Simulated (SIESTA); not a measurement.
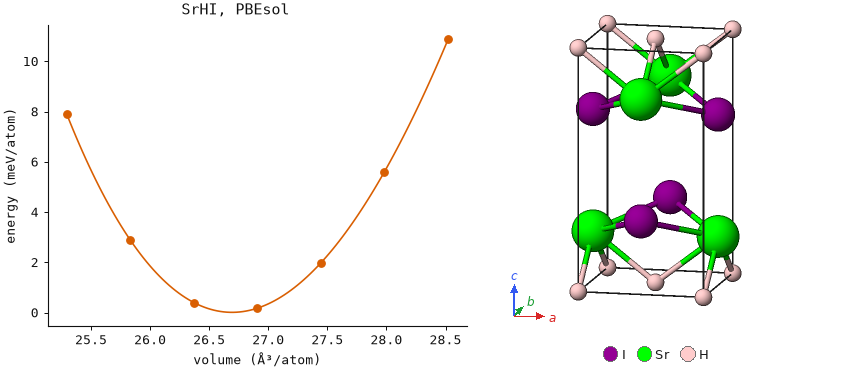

The plot gives the computed energy against volume for SrHI, space group P4/nmm (No. 129). The conventional cell is drawn beside the plot.

Structure:
```
I Sr H
1.0
     4.37100    0.00000    0.00000
     0.00000    4.37100    0.00000
     0.00000    0.00000    8.45000
I Sr H
2 2 2
Cartesian
  2.1855 0.0000 2.5350
  0.0000 2.1855 5.9150
  2.1855 0.0000 6.7600
  0.0000 2.1855 1.6900
  2.1855 2.1855 0.0000
  0.0000 0.0000 0.0000
```

Computed with SIESTA 5.4.2: DFT in numerical atomic orbitals with pseudopotentials, no spin polarisation; energies at scaled volumes of the given cell, shape and fractions fixed, counted from the fit's minimum, third-order Birch-Murnaghan fit. Level: PBEsol.

k mesh 4×4×2; occupations Fermi–Dirac; smearing width 0.05 eV; potentials PseudoDojo 0.4 standard, converted to PSML, two zetas on semicore shells; program settings basis DZP, mesh cutoff 500 Ry.

This calculation gives: equilibrium volume 26.69 Å³/atom and bulk modulus 31.3 GPa.

Now the level changes from PBEsol to PBE. The second calculation uses k mesh 6×6×3. What happens?

The equilibrium volume rises from 26.69 to 28.29 Å³/atom (+6.0 %) and the bulk modulus falls from 31.3 to 27.5 GPa (−12 %).

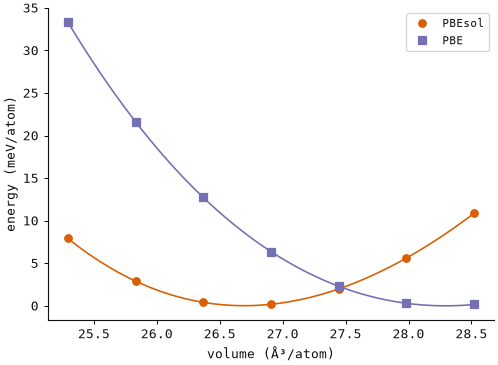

The two results together.

For both, limits of the calculation: mulliken charges of long orbitals; the atomic fractions, and in a volume scan the shape, are frozen while scaling, which makes layered, chain and framework solids too stiff.

V0 and the bulk modulus come from third-order Birch–Murnaghan fits.

Wall time of the runs with 6 atoms in the input: PBEsol single point (7 runs), 34 to 42 s each; PBE single point (7 runs), 35 to 42 s each; PBEsol equation of state, 4.5 min; PBE equation of state, 4.6 min. They ran on one thread of Arm Neoverse V2. The times give a sense of scale, and aren't a controlled comparison. The hosts were shared, so the times are rough.
